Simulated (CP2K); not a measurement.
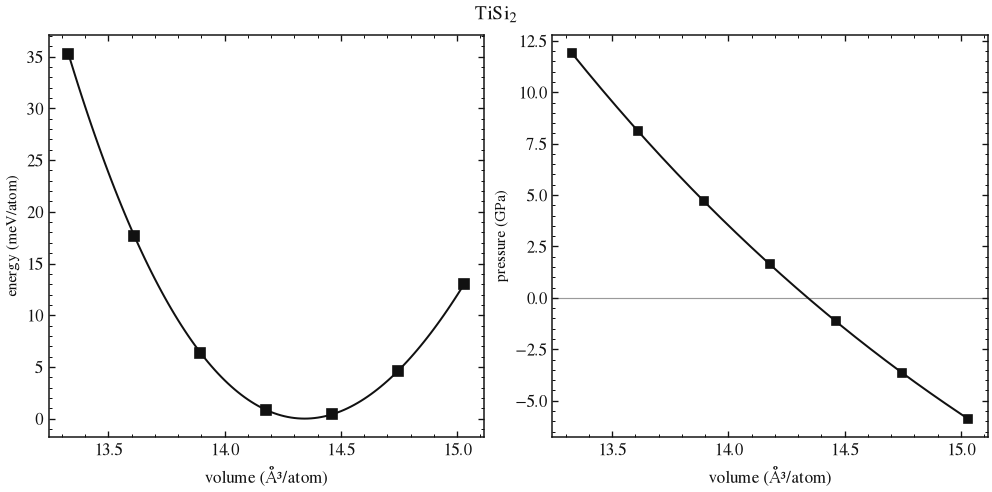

The figure shows the energy and pressure against volume for TiSi₂, space group Cmcm (No. 63).

Cell as given: a = 6.986 Å, b = 6.986 Å, c = 3.565 Å, α = 90.00°, β = 90.00°, γ = 150.73°; 6 atoms.

Method: DFT in Gaussian orbitals with a plane-wave density, no spin polarisation; energies at scaled volumes of the given cell, shape and fractions fixed, counted from the fit's minimum, third-order Birch-Murnaghan fit (CP2K 2026.2). Level: PBE.

- k mesh: 8×8×8
- occupations: Fermi–Dirac
- smearing width: 0.05 eV
- potentials: GTH PBE with UZH TZVP basis
- density cutoff: 6123 eV
- program settings: ngrids 4, basis sets Ti TZVP-MOLOPT-PBE-GTH-q12, basis sets Si TZVP-MOLOPT-PBE-GTH-q4, cutoff ry 450 Ry, rel cutoff ry 60 Ry

Tabulate the plotted points.

| volume (Å³/atom) | energy (meV/atom) | pressure (GPa) |
| --- | --- | --- |
| 13.33 | 35.31 | 11.89 |
| 13.61 | 17.67 | 8.11 |
| 13.89 | 6.39 | 4.70 |
| 14.18 | 0.84 | 1.63 |
| 14.46 | 0.45 | −1.14 |
| 14.75 | 4.58 | −3.63 |
| 15.03 | 13.02 | −5.87 |

Caveats: the atomic fractions, and in a volume scan the shape, are frozen while scaling, which makes layered, chain and framework solids too stiff.

Run time: the PBE equation of state behind this (6 atoms in its input) took 9.5 min on 3 threads of Arm Neoverse V1. The host was shared with other jobs.
